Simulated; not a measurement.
**Geometry relaxation, with input and output: InP (part 1 of 2)**

The run: geometry relaxation of InP (4 atoms in the cell). Method and program: DFT, PBE, plane waves, PAW, spin-polarised.

The structure was made by swapping elements on the sites of another compound; it need not be a known phase. Some settings of this run were made unusual or wrong on purpose. Figures and captions count atoms from 1; the log counts them from 0 in places.

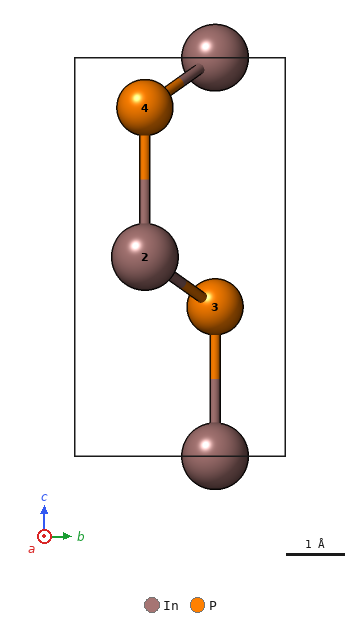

The input geometry (ball-and-stick view of the cell of the calculation, along the a axis; atoms are numbered from 1 in the order of the input).

Input
```yaml
crystal:
  lattice:
    - [4.2088625586, 0.0, 0.0]
    - [-2.1044312793, 3.6449818968, 0.0]
    - [0.0, 0.0, 6.9029607081]
  atoms:
    - { symbol: In, position: [0.3333333333, 0.6666666667, 5.69241e-05] }
    - { symbol: In, position: [0.6666666667, 0.3333333333, 0.5000569241] }
    - { symbol: P, position: [0.3333333333, 0.6666666667, 0.3749430759] }
    - { symbol: P, position: [0.6666666667, 0.3333333333, 0.8749430759] }
basis:
  ecutwfc: 420
kpoints:
  mp_grid: { grid: [12, 12, 6] }
hamiltonian:
  xc: pbe
scf:
  occupations: { method: gaussian, width: 0.02 }
  max_iter: 60
output:
  forces: true
  eigenvalues: true
  stress: true
relax:
  adjacent_minimum: "off"
  f_tol: 0.01
  max_steps: 60
  cell: { stress_tol: 0.1 }
magnetization:
  spin_polarized: true
  initial_magnetization: 15
```

Hardware: 1 thread of Intel Xeon @ 2.50GHz (Skylake/Cascade Lake), 64 GiB of memory available, shared host.

Command:
```bash
dft run input.yaml --threads 1 --pin off --max-ram 2560MiB --backend cpu --events-out ev --progress --plain --runs-dir out
```

What the program printed
```
The last accepted step is kept in [file] (removed where the run ends without a failure and the disk answers)
Engine: dft, x86_64-unknown-linux-gnu
Pseudopotentials: kind: paw
Pseudopotential: In, paw, valence charge 13, recommended cutoff 420 eV (normal), In.paw
Pseudopotential: P, paw, valence charge 5, recommended cutoff 420 eV (normal), P.paw
Functional definition: PBE
  parameter kappa = 0.804
  parameter beta = 0.06672455060314922
  exchange = pbe_x(kappa = kappa, mu = beta*pi^2/3)
  correlation = pbe_c(beta = beta)
Crystal: 4 atoms, lattice volume = 105.900 Å³
Basis set: ecut = 420 eV, 2057 PW (Γ), exchange–correlation on 60×60×96 points (8 copies of the dense FFT grid, shifted against one another)
Bands: 31, of which v1, the nominal top of the filled ones, is band 18 counted from 1 (17 counted from 0)
Symmetry: 12 space group operations
Space group: P63mc (ITA 186), of the structure as read, at distance tolerance 4.7e-5 Å
Magnetic group: BNS 186.203 (UNI 1433), of the structure as read, at distance tolerance 4.7e-5 Å
k-points: 76 of 864 (time reversal used)
Non-local potential: In, projectors of the file, l = 0: 2, l = 1: 2, l = 2: 2, l = 3: 2
Non-local potential: P, projectors of the file, l = 0: 2, l = 1: 2, l = 2: 2
PAW form: soft (Blöchl's): semilocal exchange-correlation on the pseudo side does not see the compensation charge
PAW one-centre angular grid: In, 590 points (default); XC on 64 Gauss nodes
PAW one-centre angular grid: P, 110 points (default); XC on 64 Gauss nodes
Initial density: superposition of atomic densities (chi_scale 0.1, normalization cell)
Starting moments: Σ|m| = 15 μB on 4 of 4 sites
Initial wavefunctions: pseudopotential atomic-orbital guess
Functional: x = pbe(κ = 0.804, μ = 0.2195149727645171), c = pbe(β = 0.06672455060314922)
iter 1 solved again at ethr=2.25e-3 eV; its pass at ethr=3.10e-3 eV (dr2=8.11e-1 eV) is discarded
SCF iter   1: F=—  HF=-12651.703734 eV  |F-HF|=—  |Δ(HF+E_count)|=         —  Δρ=1.19e-1 (↑1.19e-1 ↓1.14e-1)  dr2=8.12e-1  dr2_m=1.31e1  M=15.000 μB ∫|m|=15.000 μB  β_m=1.00  ethr=2.25e-3  ⟨swp⟩=1.0  Hψ=33263  notcnv=0
preconditioner: auto → Kerker (q_TF=auto, 2.279 Å⁻¹)  [metal: Δε(μ)=0.009 eV  Ē_g=14.753 eV  σ=0.020 eV  W_gap=0.25  n_scr=22 (ndim 8)  ℏωp=21.7 eV  f_vac=0.000  D(μ)=3.87/eV (n_scr^D=34)]
spin=Collinear: Kerker preconditioning applied to the charge; magnetization (m = ρ↑ − ρ↓) channel mixes plain (no charge-response kernel on spin).
SCF iter   2: F=—  HF=-12694.791525 eV  |F-HF|=—  |Δ(HF+E_count)|=         —  Δρ=8.56e-2 (↑7.43e-2 ↓8.56e-2)  dr2=1.55e0  dr2_m=6.02e0  M=1.162 μB ∫|m|=1.489 μB  β_m=0.30  ethr=2.25e-3  ⟨swp⟩=2.6  Hψ=10090  notcnv=0  defer=2
Mixer restart at iter 2: flushing history
SCF iter   3: F=—  HF=-12700.765983 eV  |F-HF|=—  |Δ(HF+E_count)|=    5.97e0  Δρ=6.84e-2 (↑5.69e-2 ↓6.84e-2)  dr2=1.49e0  dr2_m=3.64e0  M=0.269 μB ∫|m|=0.887 μB  β_m=0.30  ethr=2.25e-3  ⟨swp⟩=3.0  Hψ=8574  notcnv=0  defer=131
SCF iter   4: F=—  HF=-12704.259074 eV  |F-HF|=—  |Δ(HF+E_count)|=    3.49e0  Δρ=4.51e-2 (↑4.42e-2 ↓4.51e-2)  dr2=9.65e-2  dr2_m=1.92e0  M=0.072 μB ∫|m|=0.628 μB  β_m=0.30  ethr=2.25e-3  ⟨swp⟩=2.7  Hψ=8756  notcnv=0  defer=476
SCF iter   5: F=—  HF=-12706.226705 eV  |F-HF|=—  |Δ(HF+E_count)|=    1.97e0  Δρ=3.49e-2 (↑2.94e-2 ↓3.49e-2)  dr2=3.32e-1  dr2_m=9.66e-1  M=0.010 μB ∫|m|=0.462 μB  β_m=0.30  ethr=2.68e-4  ⟨swp⟩=3.4  Hψ=9461  notcnv=0  defer=540
SCF iter   6: F=—  HF=-12707.112722 eV  |F-HF|=—  |Δ(HF+E_count)|=   8.86e-1  Δρ=2.43e-2 (↑2.09e-2 ↓2.43e-2)  dr2=1.12e-1  dr2_m=4.87e-1  M=0.002 μB ∫|m|=0.345 μB  β_m=0.30  ethr=2.68e-4  ⟨swp⟩=2.6  Hψ=7394  notcnv=0  defer=552
SCF iter   7: F=—  HF=-12707.547355 eV  |F-HF|=—  |Δ(HF+E_count)|=   4.35e-1  Δρ=1.67e-2 (↑1.52e-2 ↓1.67e-2)  dr2=1.76e-2  dr2_m=2.45e-1  M=0.002 μB ∫|m|=0.266 μB  β_m=0.30  ethr=2.68e-4  ⟨swp⟩=2.5  Hψ=6283  notcnv=0  defer=552
SCF iter   8: F=—  HF=-12707.768678 eV  |F-HF|=—  |Δ(HF+E_count)|=   2.21e-1  Δρ=1.15e-2 (↑1.12e-2 ↓1.15e-2)  dr2=1.32e-3  dr2_m=1.25e-1  M=0.000 μB ∫|m|=0.209 μB  β_m=0.30  ethr=4.89e-5  ⟨swp⟩=3.0  Hψ=8460  notcnv=0  defer=551
Mixer restart at iter 8: flushing history
spin-set hold released at iteration 8 (site moments contracting): the magnetisation degrees of freedom join the quasi-Newton model from the next iteration; the mixer history was flushed
SCF iter   9: F=—  HF=-12707.879229 eV  |F-HF|=—  |Δ(HF+E_count)|=   1.11e-1  Δρ=8.29e-3 (↑7.97e-3 ↓8.29e-3)  dr2=9.57e-4  dr2_m=6.40e-2  M=0.000 μB ∫|m|=0.166 μB  β_m=0.65  ethr=3.67e-6  ⟨swp⟩=3.4  Hψ=9594  notcnv=0  defer=552
SCF iter  10: F=—  HF=-12707.994290 eV  |F-HF|=—  |Δ(HF+E_count)|=   1.15e-1  Δρ=5.56e-4 (↑5.56e-4 ↓5.06e-4)  dr2=1.70e-4  dr2_m=2.57e-4  M=0.000 μB ∫|m|=0.033 μB  β_m=0.82  ethr=2.66e-6  ⟨swp⟩=3.0  Hψ=10693  notcnv=0  defer=552
SCF iter  11: F=—  HF=-12707.995107 eV  |F-HF|=—  |Δ(HF+E_count)|=   8.17e-4  Δρ=1.99e-4 (↑1.99e-4 ↓1.96e-4)  dr2=7.24e-5  dr2_m=3.11e-5  M=0.000 μB ∫|m|=0.012 μB  β_m=0.91  ethr=4.71e-7  ⟨swp⟩=2.6  Hψ=7966  notcnv=0  defer=552
SCF iter  12: F=—  HF=-12707.995263 eV  |F-HF|=—  |Δ(HF+E_count)|=   1.56e-4  Δρ=3.86e-5 (↑3.72e-5 ↓3.86e-5)  dr2=1.35e-5  dr2_m=1.83e-7  M=0.000 μB ∫|m|=0.001 μB  β_m=0.96  ethr=2.01e-7  ⟨swp⟩=2.9  Hψ=7814  notcnv=0  defer=552
SCF iter  13: F=—  HF=-12707.995286 eV  |F-HF|=—  |Δ(HF+E_count)|=   2.27e-5  Δρ=1.80e-5 (↑1.67e-5 ↓1.80e-5)  dr2=1.57e-6  dr2_m=1.14e-7  M=0.000 μB ∫|m|=0.001 μB  β_m=0.98  ethr=3.76e-8  ⟨swp⟩=2.2  Hψ=5882  notcnv=0  defer=552
SCF iter  14: F=—  HF=-12707.995288 eV  |F-HF|=—  |Δ(HF+E_count)|=   2.40e-6  Δρ=5.15e-6 (↑5.15e-6 ↓3.80e-6)  dr2=6.71e-8  dr2_m=7.73e-9  M=0.000 μB ∫|m|=0.000 μB  β_m=0.95  ethr=2.78e-10  ⟨swp⟩=10.8  Hψ=27812  notcnv=0
SCF iter  15: F=—  HF=-12707.995288 eV  |F-HF|=—  |Δ(HF+E_count)|=   4.43e-8  Δρ=9.87e-7 (↑7.88e-7 ↓9.87e-7)  dr2=5.80e-9  dr2_m=1.46e-10  M=0.000 μB ∫|m|=0.000 μB  β_m=0.98  ethr=1.86e-10  ⟨swp⟩=4.8  Hψ=14205  notcnv=0
SCF iter  16: F=-12707.995288 eV  HF=-12707.995288 eV  |F-HF|=1.18e-9  |Δ(HF+E_count)|=   5.15e-9  Δρ=4.02e-7 (↑3.87e-7 ↓4.02e-7)  dr2=1.33e-9  dr2_m=7.74e-12  M=0.000 μB ∫|m|=0.000 μB  ethr=1.61e-11  ⟨swp⟩=3.1  Hψ=9460  notcnv=0
WARN: the starting moments were not kept: the SCF closed with an absolute magnetisation of 4.4e-6 μB, where they sum to 15 μB in size (4 sites). That is at most 0.1 of that sum. Measured as dr2_m measures the in/out step, that magnetisation stands 1.0e-12 eV from none, at or under the dr2_threshold of 1.0e-7 eV: it is no larger than a step whose dr2_m would equal this threshold. The system may hold no moment; this SCF shows only that its start led to no more than that. To try another start: raise the starting moments (crystal.atoms[].spin, magnetization.per_species, magnetization.initial_magnetization, or on a non-collinear deck that types none of these the spinor_matrix: blocks that start its atoms; where the total moment is fixed, keep their sum and leave initial_magnetization as it is; typed ones take the place of any that the run laid by itself, positive ones on a crystal's lanthanoids without a Hubbard term where scf.initial_density.shell_occupations: [] is typed) or, if the notice of its spin-set hold's release reads "site moments contracting" or "site moments show no strong build", lengthen the hold (scf.mixing.spin_hold: { on: { confirm: 4 } }). Each may lead to a state that holds a moment. A second SCF, from the converged charge density, with the starting moments and any scf.initial_density.shell_occupations laid on it anew, would have followed, and was not run: the deck does not ask for one (magnetization.retry_lost_moments is false, the default). To let it run, set magnetization.retry_lost_moments: true and run the deck again, where that key's refused combinations let it; where memory then withholds it, that run's warning says so.
SCF 1 converged in 16 iterations: F = -12707.995288 eV  dr2 = 1.33e-9
  greatest PAW one-centre occupation: 0.981 electrons in one spin orbital (limit 2), on the In atom at site 0 (counted from 0), in its partial waves of l = 2
relax step   1: F+E_penalty+E_count = -12707.99528802 eV  Δ(F+E_penalty+E_count) = +0.000e0 eV  max|allowed force component| = 2.092e-3 eV/Å  Δτ_max = 0.0000 Å  P = -0.054 GPa  Ω = 105.900 Å³  (16 SCF iters, dr2 threshold 1.00e-7 eV, accepted)
Initial density: handed on by an earlier stage of this run
Starting moments: Σ|m| = 15 μB on 4 of 4 sites; this step starts from the density that it was given
Initial wavefunctions: pseudopotential atomic-orbital guess (no wavefunctions were taken with the density)
iter 1 solved again at ethr=5.82e-6 eV; its pass at ethr=3.10e-3 eV (dr2=2.10e-3 eV) is discarded
```

Timing: the run behind this (4 atoms in its input) took 2.1 min on one thread of Intel Xeon Platinum 8259CL (Skylake/Cascade Lake). The machine was shared, so the time is rough. The program was a development build.
